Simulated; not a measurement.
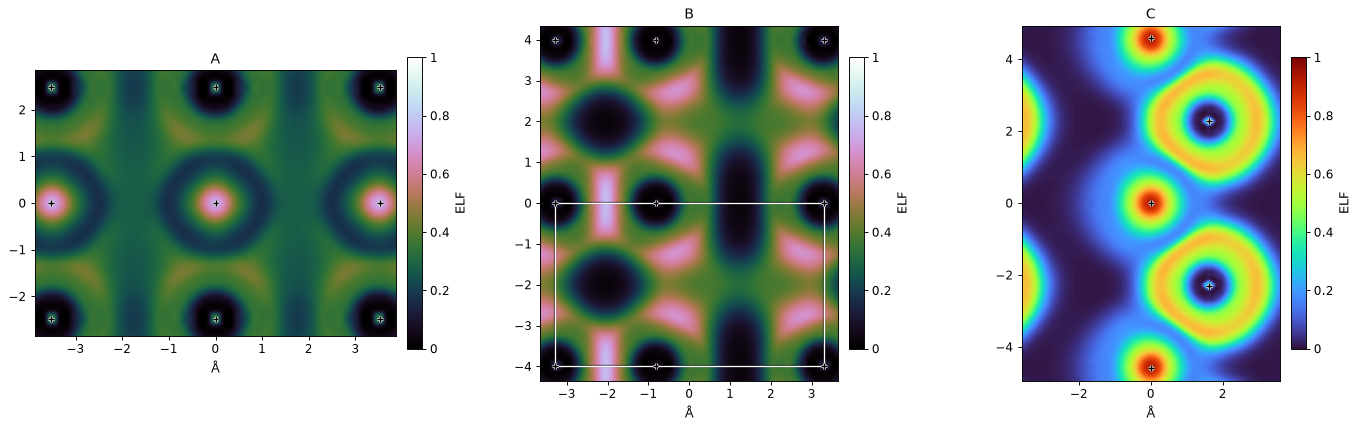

The ELF of 3 systems, each on a plane through atoms (crosses mark nuclei in the plane).

Computed with DFT PBEsol, scalar-relativistic, plane waves, PAW.

System 1: CdTe, the (101) plane of the conventional cell. Space group F-43m.

```xyz
8
Lattice="6.4897 0.0000 0.0000 0.0000 0.0000 -6.4897 0.0000 6.4897 0.0000" Properties=species:S:1:pos:R:3 pbc="T T T"
Cd    3.2448    0.0000   -3.2448
Cd    0.0000    3.2448   -3.2448
Cd    0.0000    0.0000    0.0000
Cd    3.2448    3.2448    0.0000
Te    1.6224    1.6224   -4.8672
Te    4.8672    4.8672   -4.8672
Te    4.8672    1.6224   -1.6224
Te    1.6224    4.8672   -1.6224
```

System 2: Ge, the (11̄0) plane of the conventional cell. Space group P6₃/mmc; a cell that goes back to a database of computed crystals (as listed there, or changed since), not necessarily the ambient phase.

```
Ge
1.0
     3.99864    0.00000    0.00000
    -1.99932    3.46292    0.00000
     0.00000    0.00000    6.59206
Ge
4
Direct
  0.66667 0.33333 0.06278
  0.33333 0.66667 0.56278
  0.66667 0.33333 0.43722
  0.33333 0.66667 0.93722
```

System 3: Ni$_{3}$Ge, the (101) plane of the conventional cell. Space group Pm-3m; a cell that goes back to a database of computed crystals (as listed there, or changed since), not necessarily the ambient phase; computed without spin polarisation.

```
Ni Ge
1.0
     3.52491    0.00000    0.00000
     0.00000    3.52491    0.00000
     0.00000    0.00000    3.52491
Ni Ge
3 1
Direct
  0.50000 0.00000 0.50000
  0.00000 0.50000 0.50000
  0.50000 0.50000 0.00000
  0.00000 0.00000 0.00000
```

**Match each panel to its system.**

Panel A is system 3, Ni$_{3}$Ge: the plane holds Ni and Ge. Ni–Ge (2.49 Å): the ELF is about 0.35 at the midpoint. Panel B is system 2, Ge: the plane holds Ge. Ge–Ge (2.47 Å): the ELF peaks at about 0.75 between the atoms. Panel C is system 1, CdTe: the plane holds Cd and Te. Cd–Te (2.81 Å): the ELF is about 0.50 at the midpoint.

Time and hardware: 3 timed runs behind this (PBEsol cell relaxation; inputs of 2 to 4 atoms) needed 7.3 to 59 s of wall time each, on 1 to 2 threads of various AMD EPYC, Arm Neoverse and Intel Xeon processors. Launch command of the longest: `dft run input.yaml --threads 1 --pin off --max-ram 2560MiB --backend cpu --events-out ev --progress --plain --runs-dir out`. The hosts were shared, so the times are rough. The program was a development build.
